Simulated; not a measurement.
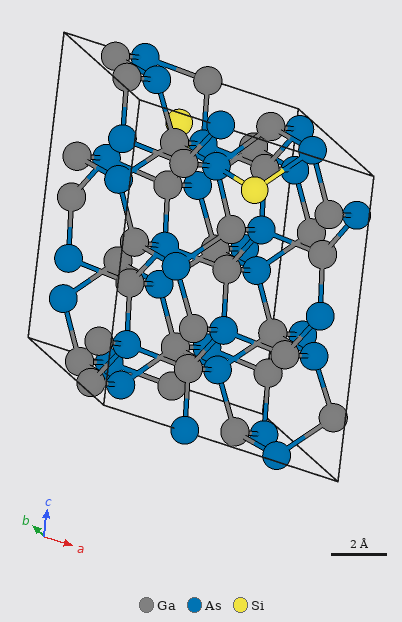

Fig. 1: The input geometry (ball-and-stick view of the cell of the calculation, seen slightly off an axis). An atom can appear more than once, as a periodic image.

**Ga₂₄SiAs₂₄: single-point calculation (part 1 of 2)**

- system: Ga₂₄SiAs₂₄ (defect cell, 49 atoms in the cell)
- method: DFT PBE, scalar-relativistic, plane waves, PAW, spin-polarised

The structure derives from a Materials Project entry.

## What the program printed
```
Engine: dft, aarch64-unknown-linux-gnu
Pseudopotentials: kind: paw
Pseudopotential: Ga, paw, valence charge 13, recommended cutoff 420 eV (normal), Ga.paw
Pseudopotential: As, paw, valence charge 15, recommended cutoff 420 eV (normal), As.paw
Pseudopotential: Si, paw, valence charge 4, recommended cutoff 420 eV (normal), Si.paw
Functional definition: PBE
  parameter kappa = 0.804
  parameter beta = 0.06672455060314922
  exchange = pbe_x(kappa = kappa, mu = beta*pi^2/3)
  correlation = pbe_c(beta = beta)
Crystal: 49 atoms, lattice volume = 1091.611 Å³
Basis set: ecut = 420 eV, 21217 PW (Γ), exchange–correlation on 128×128×192 points (8 copies of the dense FFT grid, shifted against one another)
Bands: 407, of which v1, the nominal top of the filled ones, is band 338 counted from 1 (337 counted from 0)
Symmetry: 1 space group operations
Space group: P1 (ITA 1), of the structure as read, at distance tolerance 1.0e-4 Å
Magnetic group: BNS 1.1 (UNI 1), of the structure as read, at distance tolerance 1.0e-4 Å
k-points: 8
Non-local potential: Ga, projectors of the file, l = 0: 2, l = 1: 2, l = 2: 3, l = 3: 1
Non-local potential: As, projectors of the file, l = 0: 2, l = 1: 2, l = 2: 3, l = 3: 1
Non-local potential: Si, projectors of the file, l = 0: 2, l = 1: 2, l = 2: 2
PAW form: soft (Blöchl's): semilocal exchange-correlation on the pseudo side does not see the compensation charge
PAW one-centre angular grid: Ga, 590 points (default); XC on 64 Gauss nodes
PAW one-centre angular grid: As, 590 points (default); XC on 64 Gauss nodes
PAW one-centre angular grid: Si, 110 points (default); XC on 64 Gauss nodes
Initial density: superposition of atomic densities (chi_scale 0.1, normalization cell)
Starting moments: Σ|m| = 1 μB on 5 of 49 sites
Initial wavefunctions: pseudopotential atomic-orbital guess
Functional: x = pbe(κ = 0.804, μ = 0.2195149727645171), c = pbe(β = 0.06672455060314922)
iter 1 solved again at ethr=2.26e-3 eV; its pass at ethr=3.10e-3 eV (dr2=1.52e1 eV) is discarded
SCF iter   1: F=—  HF=-207990.850271 eV  |F-HF|=—  |Δ(HF+E_count)|=         —  Δρ=1.86e-2 (↑1.84e-2 ↓1.86e-2)  dr2=1.52e1  dr2_m=2.92e-1  M=0.121 μB ∫|m|=0.167 μB  β_m=0.30  ethr=2.26e-3  ⟨swp⟩=1.5  Hψ=32701  notcnv=0
preconditioner: auto → Kerker (q_TF=auto, 2.519 Å⁻¹)  [metal: Δε(μ)=0.023 eV  Ē_g=13.946 eV  σ=0.050 eV  W_gap=0.25  n_scr=300 (ndim 8)  ℏωp=23.5 eV  f_vac=0.014  D(μ)=6.04/eV (n_scr^D=14)]
spin=Collinear: Kerker preconditioning applied to the charge; magnetization (m = ρ↑ − ρ↓) channel mixes plain (no charge-response kernel on spin).
SCF iter   2: F=—  HF=-207989.273063 eV  |F-HF|=—  |Δ(HF+E_count)|=    1.58e0  Δρ=1.46e-2 (↑1.43e-2 ↓1.46e-2)  dr2=9.15e0  dr2_m=1.46e-1  M=0.093 μB ∫|m|=0.133 μB  β_m=0.30  ethr=2.25e-3  ⟨swp⟩=2.0  Hψ=7497  notcnv=0
SCF iter   3: F=—  HF=-207987.550580 eV  |F-HF|=—  |Δ(HF+E_count)|=    1.72e0  Δρ=4.31e-3 (↑3.80e-3 ↓4.31e-3)  dr2=6.97e-1  dr2_m=7.26e-2  M=0.061 μB ∫|m|=0.099 μB  β_m=0.30  ethr=1.35e-3  ⟨swp⟩=3.8  Hψ=9431  notcnv=0
SCF iter   4: F=—  HF=-207987.435436 eV  |F-HF|=—  |Δ(HF+E_count)|=   1.15e-1  Δρ=3.01e-3 (↑3.01e-3 ↓2.84e-3)  dr2=2.83e-1  dr2_m=3.62e-2  M=0.050 μB ∫|m|=0.081 μB  β_m=0.30  ethr=1.03e-4  ⟨swp⟩=2.0  Hψ=11237  notcnv=0  defer=972
SCF iter   5: F=—  HF=-207987.500046 eV  |F-HF|=—  |Δ(HF+E_count)|=   6.46e-2  Δρ=2.01e-3 (↑2.01e-3 ↓1.86e-3)  dr2=9.19e-2  dr2_m=1.81e-2  M=0.041 μB ∫|m|=0.066 μB  β_m=0.30  ethr=4.18e-5  ⟨swp⟩=2.0  Hψ=6840  notcnv=0  defer=972
SCF iter   6: F=—  HF=-207987.523933 eV  |F-HF|=—  |Δ(HF+E_count)|=   2.39e-2  Δρ=1.30e-3 (↑1.15e-3 ↓1.30e-3)  dr2=1.72e-2  dr2_m=9.02e-3  M=0.034 μB ∫|m|=0.054 μB  β_m=0.30  ethr=1.36e-5  ⟨swp⟩=2.0  Hψ=9160  notcnv=0  defer=972
SCF iter   7: F=—  HF=-207987.536267 eV  |F-HF|=—  |Δ(HF+E_count)|=   1.23e-2  Δρ=7.27e-4 (↑7.26e-4 ↓7.27e-4)  dr2=2.35e-3  dr2_m=4.51e-3  M=0.028 μB ∫|m|=0.045 μB  β_m=0.30  ethr=2.55e-6  ⟨swp⟩=2.0  Hψ=10974  notcnv=0  defer=972
Mixer restart at iter 7: flushing history
spin-set hold released at iteration 7 (site moments contracting): the magnetisation degrees of freedom join the quasi-Newton model from the next iteration; the mixer history was flushed
SCF iter   8: F=—  HF=-207987.536182 eV  |F-HF|=—  |Δ(HF+E_count)|=   8.48e-5  Δρ=5.24e-4 (↑5.24e-4 ↓5.09e-4)  dr2=1.63e-3  dr2_m=2.26e-3  M=0.023 μB ∫|m|=0.037 μB  β_m=0.55  ethr=3.48e-7  ⟨swp⟩=2.0  Hψ=10900  notcnv=0  defer=972
preconditioner: auto → Resta (q_TF=auto, 2.519 Å⁻¹)  ε∞=3.7  [insulator: Δε(μ)=0.070 eV  Ē_g=14.356 eV  σ=0.050 eV  W_gap=0.67  n_scr=300 (ndim 8)  ℏωp=23.5 eV  f_vac=0.071  D(μ)=4.48/eV (n_scr^D=10)  ε∞_Penn≈3.7]
spin=Collinear: Resta preconditioning applied to the charge; magnetization (m = ρ↑ − ρ↓) channel mixes plain (no charge-response kernel on spin).
SCF iter   9: F=—  HF=-207987.538290 eV  |F-HF|=—  |Δ(HF+E_count)|=   2.11e-3  Δρ=1.17e-4 (↑1.17e-4 ↓1.11e-4)  dr2=3.02e-4  dr2_m=7.92e-5  M=0.011 μB ∫|m|=0.018 μB  β_m=0.60  ethr=2.41e-7  ⟨swp⟩=2.0  Hψ=10815  notcnv=0  defer=972
SCF iter  10: F=—  HF=-207987.538832 eV  |F-HF|=—  |Δ(HF+E_count)|=   5.43e-4  Δρ=4.33e-5 (↑3.93e-5 ↓4.33e-5)  dr2=9.73e-5  dr2_m=3.39e-6  M=0.006 μB ∫|m|=0.009 μB  β_m=0.74  ethr=4.47e-8  ⟨swp⟩=2.0  Hψ=9858  notcnv=0  defer=972
SCF iter  11: F=—  HF=-207987.539350 eV  |F-HF|=—  |Δ(HF+E_count)|=   5.18e-4  Δρ=2.23e-5 (↑2.23e-5 ↓1.98e-5)  dr2=3.10e-5  dr2_m=8.80e-7  M=0.003 μB ∫|m|=0.005 μB  β_m=0.78  ethr=1.44e-8  ⟨swp⟩=2.0  Hψ=9344  notcnv=0  defer=972
SCF iter  12: F=—  HF=-207987.539396 eV  |F-HF|=—  |Δ(HF+E_count)|=   4.57e-5  Δρ=4.81e-6 (↑4.75e-6 ↓4.81e-6)  dr2=1.33e-6  dr2_m=2.87e-8  M=0.001 μB ∫|m|=0.001 μB  β_m=0.89  ethr=4.58e-9  ⟨swp⟩=2.0  Hψ=9872  notcnv=0  defer=972
SCF iter  13: F=—  HF=-207987.539397 eV  |F-HF|=—  |Δ(HF+E_count)|=   1.65e-6  Δρ=2.54e-6 (↑2.54e-6 ↓2.48e-6)  dr2=4.20e-7  dr2_m=3.09e-9  M=0.000 μB ∫|m|=0.000 μB  β_m=0.73  ethr=1.96e-10  ⟨swp⟩=2.0  Hψ=10926  notcnv=0  defer=972
SCF iter  14: F=—  HF=-207987.539397 eV  |F-HF|=—  |Δ(HF+E_count)|=   1.58e-7  Δρ=8.84e-7 (↑8.78e-7 ↓8.84e-7)  dr2=2.87e-8  dr2_m=1.57e-9  M=0.000 μB ∫|m|=0.000 μB  β_m=0.82  ethr=1.48e-11  ⟨swp⟩=7.5  Hψ=33674  notcnv=0
SCF iter  15: F=-207987.539397 eV  HF=-207987.539397 eV  |F-HF|=3.49e-9  |Δ(HF+E_count)|=   2.38e-8  Δρ=3.72e-7 (↑3.65e-7 ↓3.72e-7)  dr2=8.81e-9  dr2_m=2.26e-10  M=0.000 μB ∫|m|=0.000 μB  ethr=4.25e-12  ⟨swp⟩=3.0  Hψ=17119  notcnv=0
SCF 1 converged in 15 iterations: F = -207987.539397 eV  dr2 = 8.81e-9
  greatest PAW one-centre occupation: 0.999 electrons in one spin orbital (limit 2), on the As atom at site 39 (counted from 0), in its partial waves of l = 2
```

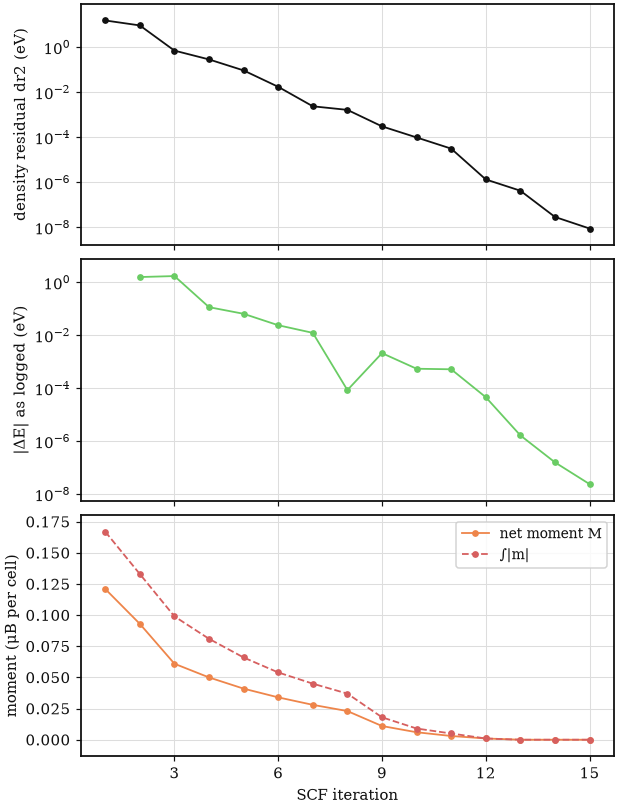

Fig. 2: Convergence of the self-consistent field: density residual dr2, size of the energy change and magnetic moment against the SCF iteration. The residual falls at every step. The net moment goes from 0.1 to 0.0 μB per cell, and ∫|m| falls to zero.

```
WARN: the starting moments were not kept: the SCF closed with an absolute magnetisation of 6.8e-5 μB, where they sum to 1 μB in size (5 sites). That is at most 0.1 of that sum. Measured as dr2_m measures the in/out step, that magnetisation stands 1.1e-10 eV from none, at or under the dr2_threshold of 1.0e-7 eV: it is no larger than a step whose dr2_m would equal this threshold. The system may hold no moment; this SCF shows only that its start led to no more than that. To try another start: raise the starting moments (crystal.atoms[].spin, magnetization.per_species, magnetization.initial_magnetization, or on a non-collinear deck that types none of these the spinor_matrix: blocks that start its atoms; where the total moment is fixed, keep their sum and leave initial_magnetization as it is; typed ones take the place of any that the run laid by itself, positive ones on a crystal's lanthanoids without a Hubbard term where scf.initial_density.shell_occupations: [] is typed) or, if the notice of its spin-set hold's release reads "site moments contracting" or "site moments show no strong build", lengthen the hold (scf.mixing.spin_hold: { on: { confirm: 4 } }). Each may lead to a state that holds a moment. A second SCF, from the converged charge density, with the starting moments and any scf.initial_density.shell_occupations laid on it anew, would have followed, and was not run: the deck does not ask for one (magnetization.retry_lost_moments is false, the default). To let it run, set magnetization.retry_lost_moments: true and run the deck again, where that key's refused combinations let it; where memory then withholds it, that run's warning says so.
SCF converged after 15 iterations
Magnetization: 0.0000 μB (338.0000 up, 338.0000 down)
Absolute magnetization: 0.0001 μB (∫|ρ↑−ρ↓|, with the PAW one-centre terms)
Spin contamination: 0.0000 ħ² per cell (⟨S²⟩ above its minimum at these occupations)
Per-site moments (μB) at R_I (Å): [(1.3956911254098767e-7, 1.003829675690217), (-4.1600360297199753e-7, 1.0056843891381615), (5.203517098072372e-7, 1.0048726592790347), (3.4920818440387046e-7, 1.0112736820341977), (-4.1712623647460234e-7, 1.0055453865039072), (1.4040756466578232e-7, 1.0038073566749814), (2.401746103323507e-7, 1.006785884291341), (3.2112646716177896e-7, 1.0034276825285922), (-5.2890937136437536e-8, 1.0075533395191065), (-5.210725100741652e-8, 1.0075934848272), (2.4035131486499053e-7, 1.0067687052782897), (3.1831824789321705e-7, 1.0034238472213217), (-1.0577791516266835e-8, 1.0058202789892852), (-1.5213325727839433e-8, 1.0005063277855373), (6.132607000344456e-8, 1.0063926906156804), (-1.9752840779061406e-8, 1.0090125116545807), (-1.4303243289842317e-8, 1.0004404207949227), (-1.06240322899791e-8, 1.0058759152094652), (2.3745060745824975e-7, 1.008093112709131), (8.969531012823414e-8, 1.0073462380804974), (-9.427667511763978e-8, 1.0058552976886443), (-9.497513788973345e-8, 1.0058132118700034), (2.373612374869372e-7, 1.0080819713387803), (8.93114066550542e-8, 1.0073077505049763), (3.9460002267626637e-7, 1.011848275966039), (2.4357430435671877e-7, 1.0058202789892852), (5.254802566772661e-7, 1.0090125116545807), (2.1631510615667767e-7, 1.0098422298912453), (2.413853715292764e-7, 1.0058759152094652), (3.948190969949447e-7, 1.0117960963825052), (-1.2710445153700586e-7, 1.0004404207949227), (-2.529078597605014e-9, 1.0067747301635097), (1.7688551250666797e-7, 1.0067934849783609), (1.7692872142885294e-7, 1.0068224103357433), (-1.291891079605652e-7, 1.0005063277855373), (-3.487376420038442e-9, 1.006781557883591), (7.0347197510424426e-9, 1.003829675690217), (3.204195727137714e-7, 1.0228991120303466), (2.0673322287811703e-7, 1.0048726592790347), (3.3230197429869426e-8, 1.0219107698911432), (3.2514187512996125e-7, 1.0231754797401984), (7.178631025152158e-9, 1.0038073566749814), (1.903278173030213e-7, 1.0055453865039072), (1.3915138940798012e-7, 1.0034276825285922), (9.257729431195435e-8, 1.004263651744487), (9.256124625057095e-8, 1.0042336037239497), (1.910303349429286e-7, 1.0056843891381615), (1.3820811383495603e-7, 1.0034238472213217), (-1.197591053529953e-6, 1.0777872191598963)]
Free energy (F): -207987.539397 eV
Harris-Foulkes:  -207987.539397 eV  (|F-HF|=3.49e-9)
Internal energy: -207987.533856 eV  (E = F + TS)
E sigma→0 (E₀):  -207987.536627 eV
Entropy (-TS):   -0.005541 eV (-0.113 meV/atom)
Fermi energy:    9.382777 eV
--- Per-component energies (eV) ---
  E_band       = -7402.937657
  E_kinetic    = 5311.420932
  E_local      = -94028.319625  (includes V_loc(G=0)·N_el)
  E_nonlocal   = -5876.072097
  E_hartree    = 47419.779606
  E_xc         = -3623.698620
  E_vxc        = -3352.820510  (∫ρ·V_xc dr)
  E_paw        = -92286.191229  (= ΣΔE_a)
  E_vpaw       = -4296.703930  (= ΣTr[D̂ρ^β])
  E_aug_tail   = -0.002823  (compensation charges beyond the density's cutoff)
  E_ewald      = -64904.450000
  E_smearing   = -0.005541  (= −TS)
  E_closure    = -0.000000  (closes the sum)
  Σ components = -207987.539397   (vs F -207987.539397, Δ=0.00e0)
--- Forces (eV/Å), atoms counted from 1 ---
  atom   1  Ga    -0.00478990    -0.00348555     0.00029960
  atom   2  Ga    -0.00662237     0.00666504     0.00386099
  atom   3  Ga     0.00035090    -0.00121534     0.00302983
  atom   4  Ga    -0.00513749     0.00264216     0.00255539
  atom   5  Ga    -0.00342848    -0.00037193     0.00459100
  atom   6  Ga    -0.00055525     0.00545802    -0.00062203
  atom   7  Ga     0.00720737     0.00301246     0.00483993
  atom   8  Ga     0.00300137    -0.00073243     0.00140496
  atom   9  Ga    -0.00020961    -0.00075327     0.00028514
  atom  10  Ga    -0.00035897     0.00078663     0.00010759
  atom  11  Ga     0.00070106    -0.00666948     0.00397888
  atom  12  Ga     0.00175631    -0.00258945     0.00084441
  atom  13  Ga    -0.00054072    -0.00183785     0.00336158
  atom  14  Ga     0.00328695     0.01590589     0.00338371
  atom  15  Ga     0.00040257    -0.00153373     0.00090672
  atom  16  Ga    -0.02262277     0.01373628    -0.02286434
  atom  17  Ga    -0.01297557    -0.01135171     0.00404280
  atom  18  Ga     0.00009476     0.00164269     0.00281635
  atom  19  Ga     0.00252024    -0.00031033     0.00044156
  atom  20  Ga    -0.00294029     0.00186937    -0.00263356
  atom  21  Ga     0.00222882     0.00256223     0.00146743
  atom  22  Ga    -0.00050292    -0.00258129     0.00193498
  atom  23  Ga     0.00205207    -0.00149907    -0.00059280
  atom  24  Ga    -0.00259957     0.00088204    -0.00190138
  atom  25  As     0.00192158    -0.00198636     0.00005209
  atom  26  As    -0.00112424    -0.00204830    -0.00108335
  atom  27  As     0.01109586    -0.00668237     0.00127235
  atom  28  As     0.00110466     0.00070144    -0.00722344
  atom  29  As     0.00255465     0.00250084    -0.00099108
  atom  30  As     0.00147803    -0.00236027     0.00002589
  atom  31  As     0.00220226     0.00352684    -0.00378653
  atom  32  As    -0.00178643    -0.00373670    -0.00150393
  atom  33  As    -0.00308849     0.00269635    -0.00147607
  atom  34  As    -0.00282674     0.00079313    -0.00168905
  atom  35  As    -0.00308177    -0.00344605    -0.00262919
  atom  36  As     0.00192272     0.00395925    -0.00020387
  atom  37  As     0.00192495     0.00402106    -0.00395130
  atom  38  As     0.00746926     0.00268738    -0.00281235
  atom  39  As     0.00168513    -0.00046135    -0.00061038
  atom  40  As     0.01355939    -0.01038455     0.01355047
  atom  41  As     0.00131529    -0.00504028    -0.00177767
  atom  42  As    -0.00214586    -0.00335385    -0.00319509
  atom  43  As     0.00074433     0.00171901     0.00079690
  atom  44  As     0.00176408    -0.00114006     0.00217499
  atom  45  As    -0.00200497    -0.00283851    -0.00196336
  atom  46  As     0.00185991     0.00364880    -0.00196420
  atom  47  As    -0.00047768    -0.00164969     0.00184182
  atom  48  As     0.00163161    -0.00032333     0.00163021
  atom  49  Si     0.00198808    -0.00103618    -0.00002459
  max |Σ_I F_I| component: 4.09e-6 eV/Å
--- Band table (eV; the first three rows and the last of 16) ---
  k-point 0 ↑: bands = ["-27.0398", "-27.0395", "-27.0299", "-27.0295", "-27.0185", "-27.0184", "-27.0033", "-27.0032", "-26.9987", "-26.9985", ... 197 levels left out ..., "-6.4086", "-6.4068", "-6.4044", "-6.4029", "-6.4026", "-6.4013", "-6.4011", "-6.3998", "-6.3996", "-6.3991", "-6.3975", "-6.3971", "-6.3953", "-6.3938", "-6.3929", "-6.3917", "-6.3908", "-6.3888", "-6.3868", "-6.3858", "-6.3825", "-6.3822", "-6.3808", "-6.3802", "-6.3643", "-6.3629", "-6.3612", "-6.3608", "-6.1926",
      "-6.1790", "-6.1619", "-6.1183", "-6.0884", "-4.5773", "-3.8335", "-3.6581", "-3.3053", "-3.1014", "-3.0748", "-3.0632", "-3.0548", "-3.0280", "-3.0232", "-3.0155", "-2.7602", "-2.7210", "-2.4815", "-2.3878", "-2.3771", "-2.3690", "-2.2149", "-2.1872", "-2.1700", "-2.1593", "-2.1500", "-2.1354", "-1.9824", "0.4873", "1.4834", "1.5284", "1.5356", "1.6124", "1.6414", "1.7389", "1.7468", "2.0139", "2.0243", "2.0425", "2.0820",
      "2.4277", "2.4869", "2.8850", "2.9176", "2.9638", "2.9780", "2.9868", "2.9937", "3.0051", "3.1525", "3.8396", "4.0383", "4.1359", "4.3307", "4.3397", "4.3712", "4.8358", "4.8731", "5.0186", "5.1148", "5.2710", "5.2746", "5.4212", "5.5470", "5.5968", "5.6083", "5.7011", "5.8386", "5.8877", "5.9314", "5.9371", "5.9573", "5.9690", "5.9869", "6.0244", "6.0404", "6.0433", "6.0841", "6.1103", "6.1397",
      "6.1507", "6.1623", "6.1806", "6.1838", "6.2010", "6.2156", "6.2355", "6.2495", "6.2611", "6.2719", "6.9538", "6.9819", "7.0371", "7.0517", "7.1173", "7.1313", "7.1473", "7.3270", "8.1291", "8.3067", "8.3092", "8.7996", "9.0366", "9.5092", "9.5708", "9.6202", "9.6249", "9.7780", "10.0223", "10.0818", "10.4006", "10.5835", "10.7835", "10.9809", "11.0066", "11.0260", "11.0739", "11.0846", "11.1607", "11.1905",
      "11.2101", "11.2211", "11.2240", "11.2575", "11.2666", "11.3146", "11.4063", "11.5737", "11.7172", "11.8696", "11.9850", "12.0102", "12.0401", "12.0471", "12.2143", "12.2226", "12.2427", "12.2756", "12.3130", "12.3594", "12.3780", "12.3938", "12.5008", "12.7367", "12.8315", "12.9183", "12.9525", "13.0112", "13.0453", "13.0869", "13.3102", "13.4356", "13.4627", "13.5162", "13.5337", "13.5418", "13.5632", "13.6181", "13.6420", "13.6430",
      "13.8013", "13.8612", "13.9281", "14.0801", "14.1910", "14.3248", "14.4609", "14.5180", "14.5507", "14.6249", "14.6374"]
```

Time and hardware: the run behind this (49 atoms in its input) took 5 min on 8 threads of Arm Neoverse V1, with a peak memory of 12 GiB. Command: `dft run input.yaml --threads 8 --pin off --max-ram 16384MiB --backend cpu --events-out ev --progress --plain --runs-dir out`. The host was shared, so the time is rough. The program was a development build.
